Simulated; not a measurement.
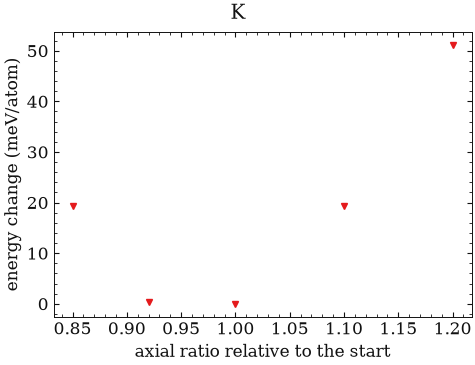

The figure shows the energy change against relative axial ratio for K, space group P4/mmm (No. 123).

Structure:
```xyz
1
Lattice="10.0796 0.0000 0.0000 0.0000 10.0796 0.0000 0.0000 0.0000 4.3246" Properties=species:S:1:pos:R:3 pbc="T T T"
K     0.0000    0.0000    0.0000
```

Computed with an electronic-structure code: deformation of a crystal at fixed volume, lengths along the axis scaled against those across it, fractional coordinates fixed, by plane-wave density functional theory with PAW datasets, free energies less that of the undisturbed cell, pressure positive in compression; scalar-relativistic. Level: PBEsol, no spin polarisation.

```csv
setting,value
wave cutoff,420 eV
k mesh,6×6×12
occupations,Gaussian
smearing width,0.15 eV
k shift,"(0, 0, 0) (mesh steps)"
start,as given
path,tetragonal
axis direction,"(0, 0, 1) (Cartesian unit vector)"
```

From this curve and the settings, what does the calculation give for the pressure at the same points?

The pressure falls from 0.066 GPa at relative axial ratio 0.85 to −0.085 GPa at 1.20, and changes sign near 0.96.

```
axial ratio relative to the start  pressure (GPa)
                             0.85           0.066
                             0.92           0.019
                             1.00          -0.021
                             1.10          -0.059
                             1.20          -0.085
```

Keep in mind: reference crystal is not relaxed; the atomic fractions, and in a volume scan the shape, are frozen while scaling, which makes layered, chain and framework solids too stiff.

Timing: 5 of the runs behind this (PBEsol single point) took 26 to 28 s of wall time each (median 28 s), on one thread (processor not recorded). The program was a development build.
